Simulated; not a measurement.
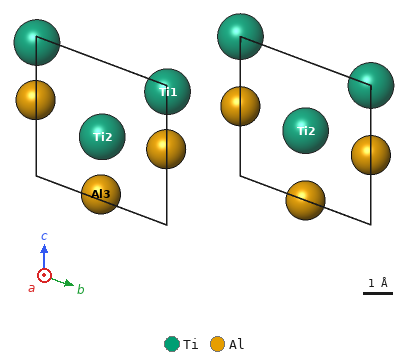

Two geometries of crystalline TiAl (set up in P1), drawn at one scale. One is the start of a relaxation, the other its converged end. Style: spheres-only. Shown: the cell of the calculation, along the a axis.

Method: DFT PBE, scalar-relativistic, plane waves, PAW. (plane-wave cutoff 420 eV; k-point mesh 12 × 8 × 8; occupations gaussian; smearing width 0.15 eV; no spin polarisation; cell and atoms relaxed; force threshold 0.01 eV/Å; at most 80 steps)

> Which of the two is the end point?

The right one is the relaxed one. Case: all Al atoms moved 0.5 Å in one direction; relaxed back. After 4 accepted moves (5 points after the start) the energy has fallen by 1.549 eV per cell of the calculation. Largest force component: 3 eV/Å at the start, under 0.0001 eV/Å at the end. The pressure goes from 9.79 to −0.07 GPa. The SCF was repeated once at an unchanged geometry on a basis and grid sized afresh for the cell, which shifted the energy by less than 0.05 meV per cell of the calculation at most. The largest moves relative to the cell, 0.25 Å, are those of Ti and Al atoms. By element the largest moves are Al 0.25 Å, Ti 0.25 Å. The drawn cell changes as follows: a 2.822 → 2.828 Å (+0.2 %), b = c 4.958 → 4.952 Å (−0.1 %), α 110.6° → 110.4°; the volume changes by +0.1 %. Some distances before and after: Al–Ti 3.351 → 2.852 Å, Al–Ti 2.355 → 2.852 Å, Al–Ti 3.171 → 2.851 Å, Al–Ti 3.139 → 2.851 Å. Within 0.06 Å the space group is Cm at the start and P4/mmm at the end; at a tighter tolerance it can be lower. The run took 9.5 min on 1 thread of Intel(R) Xeon(R) Processor @ 2.50GHz (Skylake/Cascade Lake) (shared host), peak memory 0.79 GiB.
